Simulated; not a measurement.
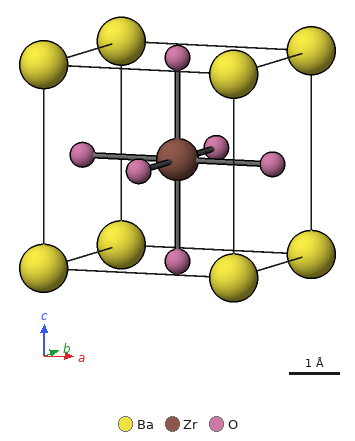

Phonons of solid BaZrO3, space group Pm-3m (No. 221), at the zone centre. Style: ball-and-stick. Shown: the cell of the calculation, slightly off an axis. Only the shorter bonds are drawn.

Computed with an electronic-structure code, DFT PBEsol, scalar-relativistic, plane waves, PAW. Settings: plane-wave cutoff 420 eV; k-point mesh 6 × 6 × 6; occupations fixed; no spin polarisation.

Frequencies are those without the non-analytic (LO–TO) term.

Q: Which optical modes does it have, at what frequencies, and is it stable there?

A: The calculation's cell holds 5 atoms, so there are 12 optical modes, in 4 levels. The optical modes span 3T₁u + T₂u. No level is unstable.

| level | symmetry | frequency (cm⁻¹) | activity |
| --- | --- | --- | --- |
| 1 | T₁u | 88 | infrared-active |
| 2 | T₂u | 174 | silent |
| 3 | T₁u | 188 | infrared-active |
| 4 | T₁u | 502 | infrared-active |

The displacement patterns (one member of each degenerate set):

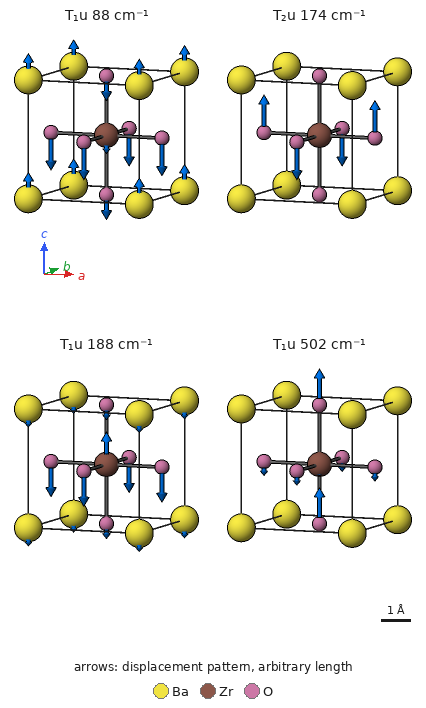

The PBEsol phonon run behind this took 31 s of wall time on 2 threads of AMD EPYC 9R45 (Zen 5), with a peak memory of 1 GiB. The command was `dft run input.yaml --threads 2 --pin off --max-ram 7168MiB --backend cpu --events-out ev --progress --plain --runs-dir out`. The host was shared with other jobs. The program was a development build.
